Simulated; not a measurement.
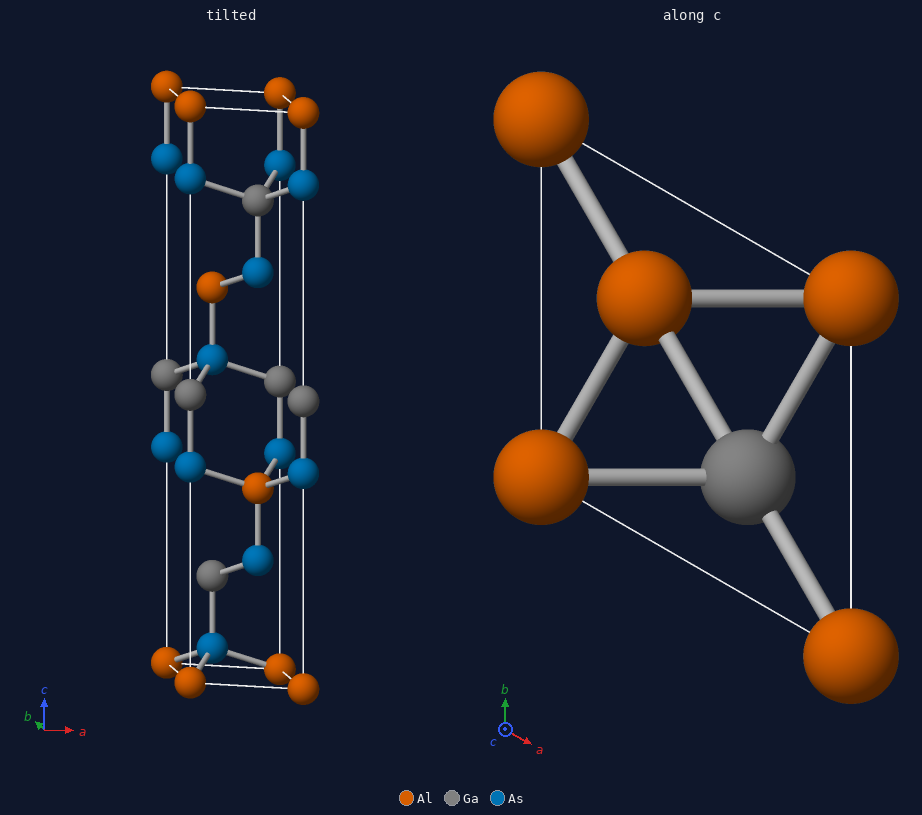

Ball-and-stick drawing of the structure, looking slightly off an axis and along the c axis. The lines enclose the conventional unit cell; boundary atoms appear with their images. Cell: a = 4.01 Å, b = 4.01 Å, c = 19.65 Å, α = 90.00°, β = 90.00°, γ = 120.00°.

The model was built from a structure listed in the Materials Project. Earlier steps of the study may have refined or changed the cell and positions. The program was used for an electronic-structure calculation on it.

**In words:**

The stoichiometry is AlGaAs$_{2}$. Space group R3m (No. 160), lattice rhombohedral (trigonal R). Atoms per cell: 12 (3 Al, 3 Ga, 6 As). Al sits among four As in a tetrahedral arrangement at about 2.5 Å. Ga is coordinated by four As in a tetrahedral arrangement at about 2.5 Å. As takes two kinds of site: 3a with three Ga and one Al in a tetrahedral arrangement (about 2.5 Å to Ga, 2.5 Å to Al); 3a with three Al and one Ga in a tetrahedral arrangement (about 2.5 Å to Al, 2.5 Å to Ga). The bonds build a three-dimensional framework.

Computational set-up: unnamed code, DFT r2SCAN, scalar-relativistic, plane waves, PAW, a cutoff energy of 500 eV, k-points about 0.15 Å⁻¹ apart, Gaussian smearing of 0.02 eV, no spin polarisation.

**Is the electronic structure metallic or gapped?**

A semiconductor at this level, with a gap of 1.34 eV, direct.

**How are the electrons shared out in a Bader analysis?**

Al +2.08 e; Ga +0.77 e; As -1.76 to -1.09 e.

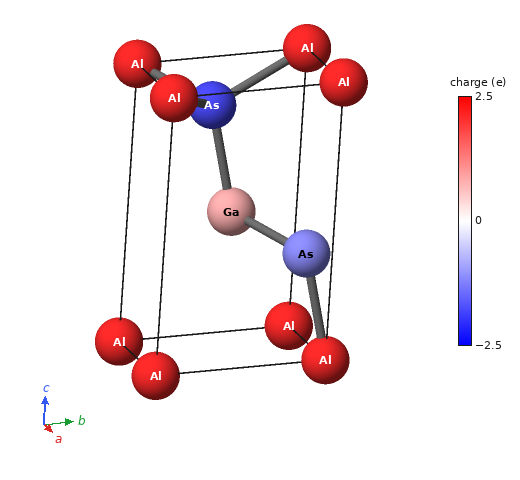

The atoms coloured by those charges. The run's cell of 4 atoms is drawn in a reduced setting, so axes and origin can differ from the first picture.

**Does this geometry sit at a stationary point of the energy?**

Yes. All forces vanish to within 0.01 eV/Å. The pressure is 0.0 GPa, close to zero.

Cost: a run of the r2SCAN single point behind this (4 atoms in its input) took 3.1 min on one thread of Intel Xeon 6975P-C (Granite Rapids), with a peak memory of 1.6 GiB. Launch command: `dft run input.yaml --threads 1 --pin off --max-ram 2560MiB --backend cpu --events-out ev --progress --plain --runs-dir out`. The host was shared with other jobs. The program was a development build.
